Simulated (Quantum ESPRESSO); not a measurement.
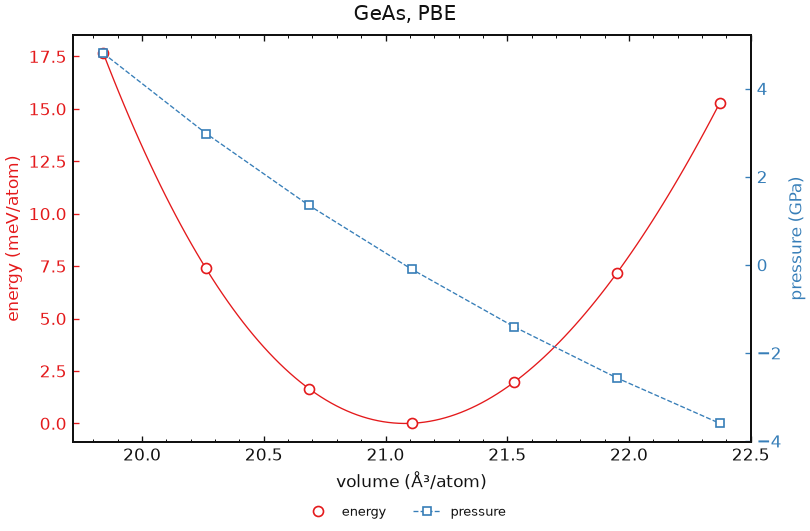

Caption: Energy and pressure against volume for GeAs, space group I4mm (No. 107).

A third-order Birch–Murnaghan fit gives V0 = 21.08 Å³/atom, B0 = 69.2 GPa and B′ = 4.6. The energy is 17.65 meV/atom at volume 19.84 Å³/atom and 15.29 meV/atom at 22.37 Å³/atom; the lowest computed point is at volume 21.11 Å³/atom (0.00 meV/atom). The pressure falls from 4.80 GPa at volume 19.84 Å³/atom to −3.60 GPa at 22.37 Å³/atom, and changes sign near 21.08 Å³/atom.

Computed with Quantum ESPRESSO 7.5: plane-wave DFT, no spin polarisation; energies at scaled volumes of the given cell, shape and fractions fixed, counted from the fit's minimum, third-order Birch-Murnaghan fit. Level: PBE.

- k mesh: 10×10×10
- occupations: Fermi–Dirac
- smearing width: 0.05 eV
- potentials: SSSP 1.3 efficiency PBE
- wave cutoff: 748.3 eV
- density cutoff: 5987 eV

Cell as given: a = 4.018 Å, b = 4.018 Å, c = 4.018 Å, α = 124.64°, β = 124.64°, γ = 82.14°; 2 atoms.

Limits of the calculation: shape and atomic fractions are frozen while scaling, which makes layered, chain and framework solids too stiff.

Cost: a run of the PBE equation of state behind this (2 atoms in its input) needed 6.2 min of wall time on one thread of Intel Xeon Platinum 8375C (Ice Lake). Launch command: `OMP_NUM_THREADS=1 pw.x -in pw.in > pw.out`. The host was shared, so the time is rough.
